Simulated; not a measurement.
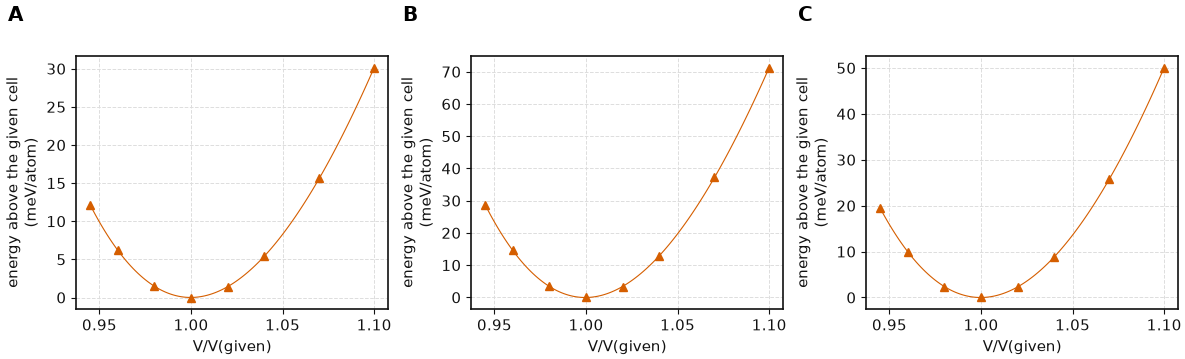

Each panel shows the energy above the given cell against V/V(given) for one of these solids: BaCeO₃, R-3c (No. 167), 17.4 Å³/atom; BaGe₃, Pm-3m (No. 221), 24.9 Å³/atom; LaSi₂Ru₃, P6_3/mcm (No. 193), 16.8 Å³/atom.

Calculation: plane-wave density functional theory, PAW datasets, Gaussian smearing 0.05 eV: equation of state, the given cell scaled in volume with shape and atoms relaxed at each volume (as far as symmetry leaves them free); third-order Birch-Murnaghan fit. Level: PBE, no spin polarisation.

### Match the panels to the solids.

A is BaGe₃ (energy above the given cell from 0.00 meV/atom to 30.16 meV/atom, V0 24.88 Å³/atom, B0 46.5 GPa); B is LaSi₂Ru₃ (energy above the given cell from 0.00 meV/atom to 71.24 meV/atom, V0 16.76 Å³/atom, B0 164 GPa); C is BaCeO₃ (energy above the given cell from 0.00 meV/atom to 50.09 meV/atom, V0 17.45 Å³/atom, B0 108 GPa).

For BaCeO₃, limits of the calculation: the elastic constants find this structure unstable.

Run times: 24 of the runs behind this (inputs of 4 to 12 atoms) took 2.4 s to 1.7 min of wall time each (median 21 s), on 2 to 4 threads of various AMD EPYC, Arm Neoverse and Intel Xeon processors. The hosts were shared, and the program was a development build.
